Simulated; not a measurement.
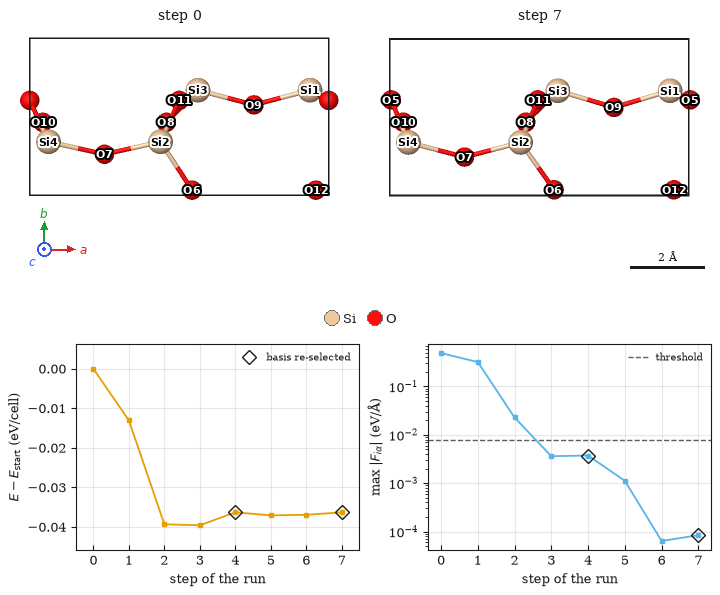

First and last geometry of a relaxation of a crystal of SiO2 (set up in Pm), with the history of the run. Style: ball-and-stick. Shown: the cell of the calculation, along the c axis.

Case: biaxial strain in the a-b plane of -1.0 %; c and atoms relaxed.

All numbers below come from DFT LDA, scalar-relativistic, plane waves, PAW. (plane-wave cutoff 420 eV; k-point mesh 4 × 6 × 6; occupations gaussian; smearing width 0.02 eV; no spin polarisation; cell relaxed at fixed a, b, gamma; force threshold 0.008 eV/Å; at most 40 steps)

### Read the history and describe the run.

It converged. O9 moves most relative to the cell: 0.064 Å along −b. Largest moves by element: O 0.064 Å, Si 0.003 Å. The volume changes by −0.5 %, with a unchanged at 8.170 Å, b unchanged at 4.984 Å, c 5.043 → 5.039 Å (−0.1 %), α 120.6° → 121.1°. Near-neighbour distances that change, for instance: Si1–O12 1.593 → 1.607 Å, Si2–O6 1.598 → 1.607 Å. Bond angles that change, for instance: Si2–O6–Si3 146.4° → 142.5°, Si2–O7–Si4 148.2° → 145.3°, Si1–O9–Si3 148.4° → 145.6°. The space group stays Pm (No. 6). After 5 accepted moves (7 points after the start) the energy has fallen by 36.3 meV per cell of the calculation. Largest force component: 0.49 eV/Å at the start, under 0.0001 eV/Å at the end. The pressure goes from 2.42 to 0.48 GPa. At 2 points the geometry stayed and the basis and grid were re-selected for the new cell (energy shift of 3.3 meV per cell of the calculation at most each time).

```json
{"step": "0", "E − E(0), meV/atom": "0.00", "largest force component, eV/Å": "0.4894", "pressure, GPa": "2.42", "volume, Å³/atom": "14.729", "note": ""}
{"step": "1", "E − E(0), meV/atom": "-1.09", "largest force component, eV/Å": "0.3203", "pressure, GPa": "2.05", "volume, Å³/atom": "14.735", "note": ""}
{"step": "2", "E − E(0), meV/atom": "-3.28", "largest force component, eV/Å": "0.0229", "pressure, GPa": "0.52", "volume, Å³/atom": "14.655", "note": ""}
{"step": "3", "E − E(0), meV/atom": "-3.30", "largest force component, eV/Å": "0.0036", "pressure, GPa": "0.50", "volume, Å³/atom": "14.659", "note": ""}
{"step": "4", "E − E(0), meV/atom": "-3.02", "largest force component, eV/Å": "0.0037", "pressure, GPa": "0.46", "volume, Å³/atom": "14.659", "note": "same geometry, new basis"}
{"step": "5", "E − E(0), meV/atom": "-3.09", "largest force component, eV/Å": "0.0011", "pressure, GPa": "0.50", "volume, Å³/atom": "14.645", "note": ""}
{"step": "6", "E − E(0), meV/atom": "-3.08", "largest force component, eV/Å": "0.0001", "pressure, GPa": "0.48", "volume, Å³/atom": "14.648", "note": ""}
{"step": "7", "E − E(0), meV/atom": "-3.03", "largest force component, eV/Å": "0.0001", "pressure, GPa": "0.48", "volume, Å³/atom": "14.648", "note": "same geometry, new basis"}
```

Time and hardware: the LDA cell relaxation behind this (12 atoms in its input) took 88 s (wall time) on 2 threads of Intel Xeon 6975P-C (Granite Rapids), with a peak memory of 0.68 GiB. The command was `dft run input.yaml --threads 2 --pin off --max-ram 5120MiB --backend cpu --events-out ev --progress --plain --runs-dir out`. The host was shared, and the program was a development build.
